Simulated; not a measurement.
## Si16O31 (charge +1): field-gradient calculation (part 3 of 3)

Continued. System: Si16O31 (defect cell, 47 atoms in the cell, total charge +1). Method: DFT, PBE, plane-wave PAW, default files, scalar-relativistic, spin-polarised; cutoff 420 eV, 2×2×2 k-mesh, Fermi–Dirac smearing of 0.01 eV, collinear spins. The structure derives from an entry of the Crystallography Open Database. It belongs to a series of runs on one base structure; here: O vacancy, charge +1, host positions.

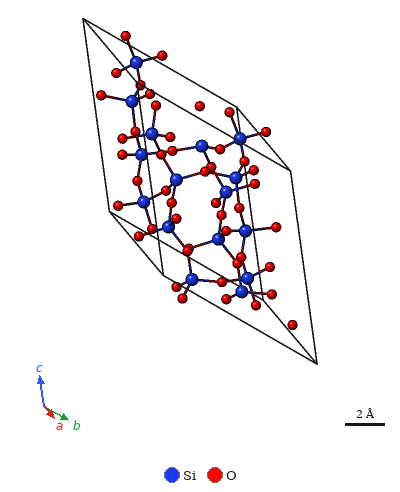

*The structure as given in the input (ball-and-stick view of the reduced cell, seen slightly off an axis; bonded neighbours outside the cell are drawn too).*

**Output, continued**
```
  k-point 2 ↑: bands = ["-19.0193", "-18.9568", "-18.5708", "-18.4970", "-18.4323", "-18.1903", "-18.1123", "-17.9907", "-17.8682", "-17.7424", "-17.6420", "-17.5132", "-17.4874", "-17.4511", "-17.2868", "-17.1823", "-17.1101", "-17.0056", "-16.8193", "-16.7974", "-16.7558", "-16.6540", "-16.6011", "-16.5357", "-16.5135", "-16.4699", "-16.4536", "-16.4087", "-16.2722", "-16.1847", "-16.1707", "-8.7422", "-8.6572", "-8.2431", "-7.8238", "-7.7399", "-7.5042", "-7.4781", "-7.3697", "-6.4712",
      "-6.4330", "-6.1722", "-6.1327", "-6.0382", "-5.9240", "-5.4992", "-5.4451", "-5.4021", "-5.0907", "-4.9982", "-4.9369", "-4.8668", "-4.7914", "-4.7714", "-4.6540", "-4.6174", "-4.5596", "-4.4580", "-4.4359", "-4.3762", "-4.3522", "-4.3014", "-3.6835", "-3.0752", "-2.7427", "-2.6526", "-2.4932", "-2.4676", "-2.2775", "-2.1805", "-2.1439", "-2.1026", "-2.0623", "-2.0032", "-1.9616", "-1.9446", "-1.8680", "-1.8546", "-1.7948", "-1.7612",
      "-1.7496", "-1.7228", "-1.6905", "-1.6464", "-1.5729", "-1.5318", "-1.4633", "-1.4150", "-1.2923", "-1.2468", "-1.2336", "-1.2081", "-1.1758", "-1.1389", "-1.0690", "-1.0580", "-1.0111", "-0.9525", "-0.9091", "-0.8860", "-0.7535", "-0.7283", "-0.7044", "-0.6389", "-0.5030", "-0.4597", "-0.3599", "-0.2426", "-0.2103", "-0.1503", "-0.0809", "-0.0787", "-0.0453", "-0.0117", "0.0267", "0.1189", "0.1988", "0.2870", "0.3345", "0.4454",
      "0.5244", "0.5815", "0.6103", "0.6399", "0.8647", "4.2445", "6.6582", "6.8282", "7.3169", "7.6812", "8.6221", "8.6910", "8.7885", "9.0091", "9.0907", "9.1049", "9.3531", "9.3919", "9.6287", "9.6836", "9.7634", "9.7910", "9.8285", "9.9270", "9.9422", "10.0572", "10.0917", "10.1638", "10.2303", "10.3347", "10.3806", "10.4291", "10.5024", "10.5836", "10.6298", "10.6907", "10.7633", "10.8086", "10.9642", "11.0836",
      "11.1695", "11.2268", "11.3360", "11.3838", "11.4303", "11.5861", "11.6590", "11.7540", "11.8181", "11.8960", "12.0173", "12.1007"]
  k-point 7 ↓: bands = ["-18.9882", "-18.8921", "-18.5190", "-18.4309", "-18.2377", "-18.1929", "-18.1446", "-18.0903", "-17.8239", "-17.7795", "-17.6878", "-17.5511", "-17.4489", "-17.2518", "-17.2238", "-17.1874", "-17.0010", "-16.9667", "-16.9300", "-16.7721", "-16.7327", "-16.6808", "-16.6354", "-16.5579", "-16.4960", "-16.4475", "-16.4024", "-16.3943", "-16.3026", "-16.2027", "-16.1573", "-8.9273", "-8.5767", "-7.8449", "-7.7537", "-7.5938", "-7.5346", "-7.5048", "-7.4834", "-6.5517",
      "-6.4096", "-6.3176", "-6.0786", "-6.0465", "-5.7566", "-5.3985", "-5.3737", "-5.3215", "-5.1694", "-5.1370", "-4.9228", "-4.7745", "-4.7702", "-4.6613", "-4.6372", "-4.6095", "-4.5655", "-4.5121", "-4.4609", "-4.4001", "-4.3236", "-4.2926", "-3.2621", "-2.9686", "-2.6710", "-2.5857", "-2.4517", "-2.4053", "-2.3448", "-2.2806", "-2.2413", "-2.1547", "-2.1390", "-2.0614", "-1.9312", "-1.8746", "-1.8340", "-1.8022", "-1.7744", "-1.7128",
      "-1.6987", "-1.6136", "-1.5726", "-1.5637", "-1.4916", "-1.4755", "-1.4292", "-1.3636", "-1.3456", "-1.2906", "-1.2535", "-1.2075", "-1.1885", "-1.1340", "-1.1204", "-1.0355", "-1.0193", "-0.9921", "-0.9454", "-0.9083", "-0.8105", "-0.7805", "-0.5733", "-0.4918", "-0.4566", "-0.4095", "-0.3138", "-0.2527", "-0.1855", "-0.1382", "-0.0779", "-0.0173", "-0.0005", "0.0646", "0.0990", "0.1644", "0.2185", "0.3612", "0.4128", "0.4937",
      "0.5852", "0.6243", "0.7414", "0.7622", "1.3781", "4.8239", "7.1122", "7.1743", "7.3693", "7.4187", "8.7910", "8.8183", "8.9350", "8.9901", "9.1248", "9.1779", "9.4887", "9.5917", "9.6300", "9.6711", "9.7501", "9.7929", "9.8442", "9.9311", "10.0421", "10.0562", "10.1427", "10.1983", "10.2929", "10.3815", "10.4009", "10.4672", "10.5285", "10.6179", "10.7517", "10.7867", "10.8589", "10.8993", "10.9723", "11.0502",
      "11.1198", "11.2245", "11.2395", "11.3058", "11.4482", "11.5054", "11.5480", "11.6217", "11.8107", "11.9508", "11.9768", "12.1175"]
--- Löwdin populations: 47 sites ---
  site symbol       q [e]    m [muB]
     0     Si      2.1606     0.0036
     1     Si      2.1667     0.0000
     2     Si      2.1672    -0.0000
     3     Si      2.4205     0.2786
     4     Si      2.1631    -0.0004
     5     Si      2.1659     0.0001
     6     Si      2.1592     0.0025
     7     Si      2.1675    -0.0000
     8     Si      2.1699     0.0011
     9     Si      2.1752    -0.0000
    10     Si      2.1749     0.0000
    11     Si      2.1658     0.0014
    12     Si      2.1747    -0.0000
    13     Si      2.1712     0.0041
    14     Si      2.4243     0.2605
    15     Si      2.1759    -0.0000
    16      O      6.7883     0.0145
    17      O      6.7993     0.0006
    18      O      6.7989     0.0001
    19      O      6.7483     0.0677
    20      O      6.7984     0.0006
    21      O      6.7966     0.0007
    22      O      6.7444     0.0552
    23      O      6.8004     0.0003
    24      O      6.7971     0.0009
    25      O      6.7846     0.0126
    26      O      6.7389     0.0601
    27      O      6.7952     0.0000
    28      O      6.7367     0.0561
    29      O      6.7965     0.0003
    30      O      6.7954     0.0005
    31      O      6.7939     0.0007
    32      O      6.7989     0.0003
    33      O      6.7927     0.0036
    34      O      6.7942     0.0034
    35      O      6.7963     0.0001
    36      O      6.7963     0.0011
    37      O      6.7976    -0.0000
    38      O      6.7989     0.0002
    39      O      6.8022     0.0009
    40      O      6.7849     0.0184
    41      O      6.7958     0.0007
    42      O      6.7949     0.0013
    43      O      6.7590     0.0518
    44      O      6.7996     0.0003
    45      O      6.7996     0.0004
    46      O      6.7622     0.0401
  spilling = 0.013702 (of n_electrons = 249.000000)
```

**File populations.tsv**
```
# site	symbol	l	j	q_up	q_dn
# orbitals = lowdin
# n_electrons = 249.000000
# spilling = 0.013702
0	Si	0_3S	-	0.335106	0.334171
0	Si	1_3P	-	0.746996	0.744345
1	Si	0_3S	-	0.334928	0.334922
1	Si	1_3P	-	0.748405	0.748405
2	Si	0_3S	-	0.334881	0.334883
2	Si	1_3P	-	0.748720	0.748724
3	Si	0_3S	-	0.464729	0.356946
3	Si	1_3P	-	0.884821	0.714029
4	Si	0_3S	-	0.334679	0.334857
4	Si	1_3P	-	0.746666	0.746856
5	Si	0_3S	-	0.334754	0.334725
5	Si	1_3P	-	0.748219	0.748174
6	Si	0_3S	-	0.334557	0.333855
6	Si	1_3P	-	0.746299	0.744536
7	Si	0_3S	-	0.335002	0.335003
7	Si	1_3P	-	0.748755	0.748777
8	Si	0_3S	-	0.339479	0.339252
8	Si	1_3P	-	0.746000	0.745161
9	Si	0_3S	-	0.339887	0.339885
9	Si	1_3P	-	0.747695	0.747730
10	Si	0_3S	-	0.339737	0.339713
10	Si	1_3P	-	0.747750	0.747734
11	Si	0_3S	-	0.339924	0.339730
11	Si	1_3P	-	0.743666	0.742485
12	Si	0_3S	-	0.339948	0.339957
12	Si	1_3P	-	0.747396	0.747412
13	Si	0_3S	-	0.340434	0.339137
13	Si	1_3P	-	0.747232	0.744391
14	Si	0_3S	-	0.462445	0.362166
14	Si	1_3P	-	0.879985	0.719731
15	Si	0_3S	-	0.339942	0.339941
15	Si	1_3P	-	0.747991	0.748000
16	O	0_2S	-	0.797737	0.796915
16	O	1_2P	-	2.603664	2.589940
17	O	0_2S	-	0.797359	0.797342
17	O	1_2P	-	2.602556	2.602008
18	O	0_2S	-	0.797359	0.797359
18	O	1_2P	-	2.602148	2.602067
19	O	0_2S	-	0.802698	0.798361
19	O	1_2P	-	2.605318	2.541912
20	O	0_2S	-	0.797202	0.797242
20	O	1_2P	-	2.602338	2.601665
21	O	0_2S	-	0.797069	0.797096
21	O	1_2P	-	2.601537	2.600855
22	O	0_2S	-	0.802418	0.798757
22	O	1_2P	-	2.597432	2.545844
23	O	0_2S	-	0.797327	0.797324
23	O	1_2P	-	2.603002	2.602714
24	O	0_2S	-	0.796614	0.796556
24	O	1_2P	-	2.602388	2.601533
25	O	0_2S	-	0.797089	0.796502
25	O	1_2P	-	2.601541	2.589484
26	O	0_2S	-	0.803203	0.801212
26	O	1_2P	-	2.596270	2.538199
27	O	0_2S	-	0.796600	0.796600
27	O	1_2P	-	2.601021	2.600991
28	O	0_2S	-	0.802990	0.800418
28	O	1_2P	-	2.593381	2.539874
29	O	0_2S	-	0.796588	0.796582
29	O	1_2P	-	2.601815	2.601489
30	O	0_2S	-	0.796044	0.796100
30	O	1_2P	-	2.601883	2.601338
31	O	0_2S	-	0.796282	0.796329
31	O	1_2P	-	2.601009	2.600266
32	O	0_2S	-	0.792989	0.792980
32	O	1_2P	-	2.606593	2.606321
33	O	0_2S	-	0.793196	0.793170
33	O	1_2P	-	2.604974	2.601356
34	O	0_2S	-	0.793235	0.793208
34	O	1_2P	-	2.605546	2.602211
35	O	0_2S	-	0.792970	0.793004
35	O	1_2P	-	2.605222	2.605066
36	O	0_2S	-	0.792719	0.792753
36	O	1_2P	-	2.605977	2.604860
37	O	0_2S	-	0.792823	0.792871
37	O	1_2P	-	2.605971	2.605958
38	O	0_2S	-	0.792590	0.792648
38	O	1_2P	-	2.606949	2.606736
39	O	0_2S	-	0.793246	0.793188
39	O	1_2P	-	2.608291	2.607438
40	O	0_2S	-	0.793943	0.793107
40	O	1_2P	-	2.607694	2.590131
41	O	0_2S	-	0.793546	0.793563
41	O	1_2P	-	2.604679	2.603975
42	O	0_2S	-	0.793484	0.793488
42	O	1_2P	-	2.604603	2.603275
43	O	0_2S	-	0.796753	0.790243
43	O	1_2P	-	2.608661	2.563322
44	O	0_2S	-	0.793264	0.793264
44	O	1_2P	-	2.606691	2.606396
45	O	0_2S	-	0.793264	0.793262
45	O	1_2P	-	2.606726	2.606303
46	O	0_2S	-	0.795280	0.789689
46	O	1_2P	-	2.605836	2.571375
```

**File rho_z.tsv**
```
# z_ang	rho[e/angstrom^3]	rho_spin[e/angstrom^3]
# format = dft-planar-average/11
# lattice	0.000000000	7.220000000	7.300000000
# lattice	7.090000000	0.000000000	7.300000000
# lattice	7.090000000	7.220000000	0.000000000
# sites	47
# site	14	3.367750000	3.415060000	3.416400000
# site	14	10.457750000	10.635060000	10.716400000
# site	14	7.267250000	11.024940000	7.066400000
# site	14	7.267250000	3.804940000	7.066400000
# site	14	10.812250000	7.025060000	7.533600000
# site	14	3.722250000	7.025060000	7.533600000
# site	14	6.912750000	7.414940000	11.183600000
# site	14	6.912750000	7.414940000	3.883600000
# site	14	5.161520000	5.350020000	5.358200000
# site	14	12.251520000	12.570020000	12.658200000
# site	14	5.473480000	9.089980000	9.008200000
# site	14	12.563480000	9.089980000	9.008200000
# site	14	9.018480000	8.960020000	5.591800000
# site	14	9.018480000	8.960020000	12.891800000
# site	14	8.706520000	5.479980000	9.241800000
# site	14	8.706520000	12.699980000	9.241800000
# site	8	4.261090000	4.512500000	4.365400000
# site	8	11.351090000	11.732500000	11.665400000
# site	8	6.373910000	9.927500000	8.015400000
# site	8	6.373910000	2.707500000	8.015400000
# site	8	9.918910000	8.122500000	6.584600000
# site	8	2.828910000	8.122500000	6.584600000
# site	8	7.806090000	6.317500000	10.234600000
# site	8	7.806090000	6.317500000	2.934600000
# site	8	7.749370000	8.050300000	5.029700000
# site	8	7.749370000	8.050300000	12.329700000
# site	8	9.975630000	6.389700000	8.679700000
# site	8	2.885630000	6.389700000	8.679700000
# site	8	6.430630000	4.440300000	5.920300000
# site	8	6.430630000	11.660300000	5.920300000
# site	8	4.204370000	2.779700000	2.270300000
# site	8	11.294370000	9.999700000	9.570300000
# site	8	7.827360000	12.165700000	8.000800000
# site	8	2.807640000	2.274300000	4.350800000
# site	8	9.897640000	9.494300000	11.650800000
# site	8	6.352640000	8.555700000	10.249200000
# site	8	6.352640000	8.555700000	2.949200000
# site	8	4.282360000	5.884300000	6.599200000
# site	8	11.372360000	5.884300000	6.599200000
# site	8	4.892100000	7.797600000	8.241700000
# site	8	11.982100000	7.797600000	8.241700000
# site	8	5.742900000	6.642400000	4.591700000
# site	8	5.742900000	6.642400000	11.891700000
# site	8	2.197900000	4.187600000	2.708300000
# site	8	9.287900000	11.407600000	10.008300000
# site	8	8.437100000	10.252400000	6.358300000
# site	8	8.437100000	3.032400000	6.358300000
0.000000	1.647097e-1	1.538957e-4
0.140543	2.040989e-1	2.157208e-4
0.281087	2.467942e-1	3.128526e-4
0.421630	2.828605e-1	4.517577e-4
0.562173	3.023912e-1	6.205716e-4
0.702716	2.997357e-1	7.985704e-4
0.843260	2.761578e-1	9.433791e-4
0.983803	2.386395e-1	9.836149e-4
1.124346	1.973655e-1	8.750376e-4
1.264889	1.616130e-1	6.535710e-4
1.405433	1.361924e-1	4.115589e-4
1.545976	1.228486e-1	2.398811e-4
1.686519	1.230012e-1	1.896471e-4
1.827063	1.387548e-1	2.789275e-4
1.967606	1.737937e-1	5.270568e-4
2.108149	2.309996e-1	9.658295e-4
2.248692	3.072320e-1	1.636629e-3
2.389236	3.937781e-1	2.558756e-3
2.529779	4.823874e-1	3.644103e-3
2.670322	5.674059e-1	4.687214e-3
2.810865	6.422020e-1	5.495117e-3
2.951409	6.978796e-1	6.001130e-3
3.091952	7.274842e-1	6.271802e-3
3.232495	7.283874e-1	6.451261e-3
3.373039	6.992853e-1	6.642536e-3
3.513582	6.396127e-1	6.753679e-3
3.654125	5.543920e-1	6.517584e-3
3.794668	4.557574e-1	5.783961e-3
3.935212	3.577186e-1	4.721823e-3
4.075755	2.712534e-1	3.632393e-3
4.216298	2.031586e-1	2.687040e-3
4.356841	1.559895e-1	1.920428e-3
4.497385	1.284563e-1	1.329390e-3
4.637928	1.171899e-1	9.037681e-4
4.778471	1.194990e-1	6.315808e-4
4.919015	1.351575e-1	5.077813e-4
5.059558	1.643974e-1	5.237188e-4
5.200101	2.040372e-1	6.515343e-4
5.340644	2.467331e-1	8.358928e-4
5.481188	2.826991e-1	9.804235e-4
5.621731	3.021898e-1	9.804438e-4
5.762274	2.996019e-1	8.216003e-4
5.902817	2.760901e-1	5.966263e-4
6.043361	2.385635e-1	3.965067e-4
6.183904	1.972267e-1	2.493898e-4
6.324447	1.614155e-1	1.521607e-4
6.464991	1.360044e-1	9.313596e-5
6.605534	1.227839e-1	5.706792e-5
6.746077	1.232087e-1	3.516974e-5
6.886620	1.393808e-1	2.434076e-5
7.027164	1.749788e-1	2.283592e-5
7.167707	2.329686e-1	3.099302e-5
7.308250	3.104483e-1	4.953534e-5
7.448793	3.991830e-1	7.785812e-5
7.589337	4.914644e-1	1.172000e-4
7.729880	5.821139e-1	1.696370e-4
7.870423	6.653425e-1	2.163589e-4
8.010966	7.330760e-1	2.109165e-4
8.151510	7.773273e-1	1.473035e-4
8.292053	7.920621e-1	1.074420e-4
8.432596	7.723534e-1	1.543785e-4
8.573140	7.156960e-1	2.284341e-4
8.713683	6.265823e-1	2.397579e-4
8.854226	5.176513e-1	1.880687e-4
8.994769	4.052140e-1	1.249366e-4
9.135313	3.041125e-1	7.799862e-5
9.275856	2.243014e-1	4.955293e-5
9.416399	1.690637e-1	3.792754e-5
9.556942	1.362291e-1	4.137774e-5
9.697486	1.215364e-1	5.626960e-5
9.838029	1.217289e-1	7.953059e-5
9.978572	1.361344e-1	1.113267e-4
```

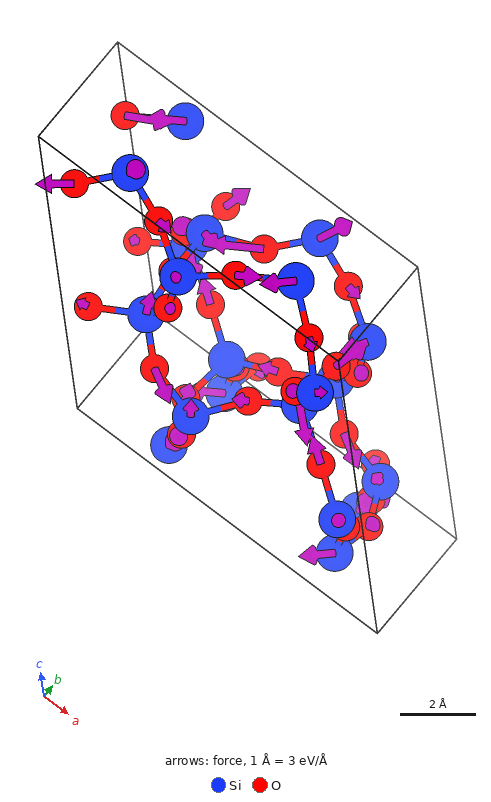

*Forces on the atoms as pink arrows (ball-and-stick view of the reduced cell, seen slightly off an axis).*

The largest act on O27 (4.59 eV/Å); Si5 (4.49 eV/Å); O20 (4.13 eV/Å); O32 (3.82 eV/Å), among others. Atoms are counted from 1 in the order of the input and aren't labelled in the picture. The geometry is not a stationary point of this energy.

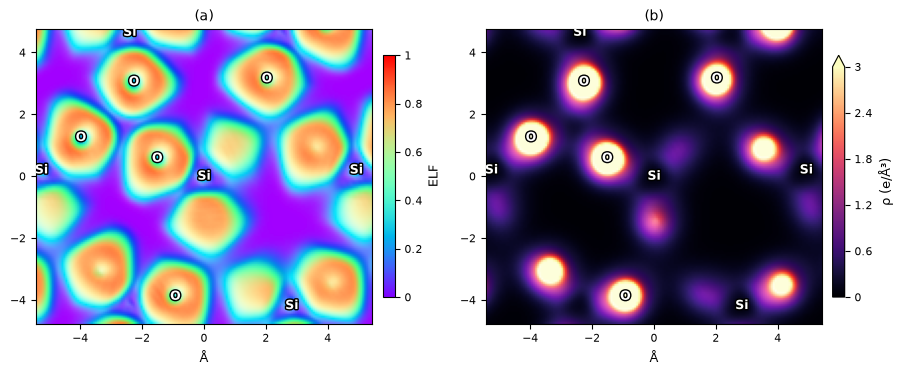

*(a) ELF; (b) valence charge density (pseudo) on the (111) plane of the calculation cell.*

The plane passes through Si and O nuclei. The density dies away to nearly zero in the voids. The fields are those of the smooth PAW valence density.

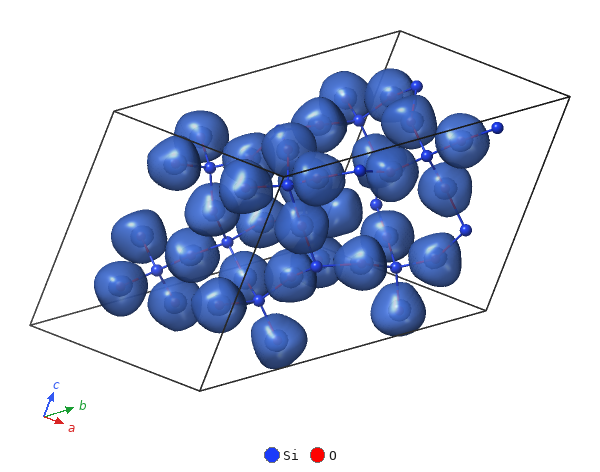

*Isosurface of the electron localisation function at 0.7 (blue), seen at an oblique angle. Core shells and regions of very low density are left out. Sticks mark near contacts. The outline is the calculation cell.*

Values along some short contacts: Si–O (1.55 Å): the ELF peaks at about 0.85 between the atoms, which marks a polar covalent bond.

Cost: a run of the calculation behind this (47 atoms in its input) needed 76 s on 4 threads of Arm Neoverse V2. Command: `dft run input.yaml --threads 4 --pin off --max-ram 8192MiB --backend cpu --events-out ev --progress --plain --runs-dir out`. The machine was shared, and the program was a development build.
